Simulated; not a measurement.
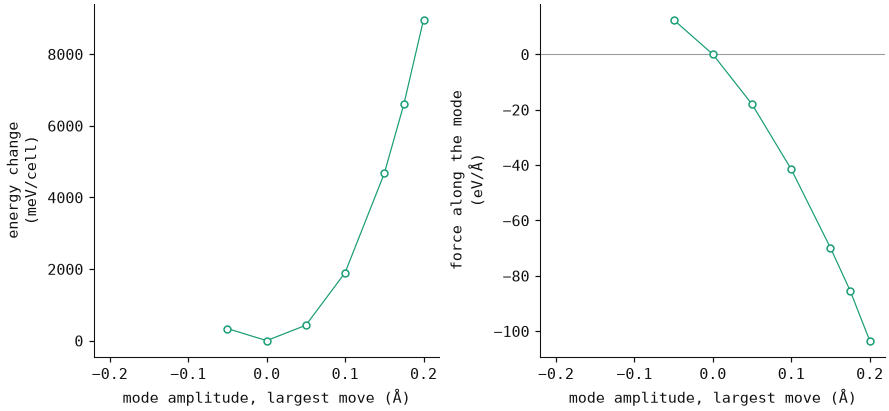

Plotted: energy change and force along the mode against mode amplitude for C, space group Fd-3m (No. 227).

Starting cell:
```yaml
crystal:
  lattice:
    - [0.00000, -1.78340, -1.78340]
    - [-1.78340, 0.00000, -1.78340]
    - [1.78340, 1.78340, -3.56680]
  atoms:
    - { symbol: C, position: [0.75000, 0.75000, 0.75000] }
    - { symbol: C, position: [0.25000, 0.25000, 0.25000] }
    - { symbol: C, position: [0.37500, 0.37500, 0.87500] }
    - { symbol: C, position: [0.87500, 0.87500, 0.37500] }
```

Displacement pattern for amplitude 1 (x, y, z for each atom, in the order of the cell):
```json
{"atom": "C1", "x": "0.58", "y": "0.58", "z": "0.58"}
{"atom": "C2", "x": "0.58", "y": "0.58", "z": "0.58"}
{"atom": "C3", "x": "-0.58", "y": "-0.58", "z": "-0.58"}
{"atom": "C4", "x": "-0.58", "y": "-0.58", "z": "-0.58"}
```

Method: a normal mode of the cell frozen into a crystal at growing amplitude, by plane-wave density functional theory with PAW datasets, free energies less that of the undisturbed cell; scalar-relativistic. Level: r2SCAN, no spin polarisation.

wave cutoff 500 eV; k mesh 12×12×10; occupations Gaussian; smearing width 0.05 eV; k shift (0, 0, 0) (mesh steps); start as given.

The points at mode amplitude −0.200 Å, −0.150 Å and −0.100 Å are left out of the plot. What values does the calculation give there?

```csv
"mode amplitude, largest move (Å)",energy change (meV/cell),force along the mode (eV/Å)
-0.200,2985.5,17
-0.150,2095.4,19
-0.100,1144.0,19
```

Limits of the calculation: gap closes along the scan on a mesh chosen for the insulator; reference crystal is not relaxed.

Timing: 10 of the runs behind this (r2SCAN single point; inputs of 4 atoms) needed 6.8 to 8.8 s of wall time each (median 7 s), on 2 threads of Arm Neoverse V1. Launch command: `dft run input.yaml --threads 2 --pin off --max-ram 5120MiB --backend cpu --events-out ev --progress --plain --runs-dir out`. The hosts were shared with other jobs. The program was a development build.
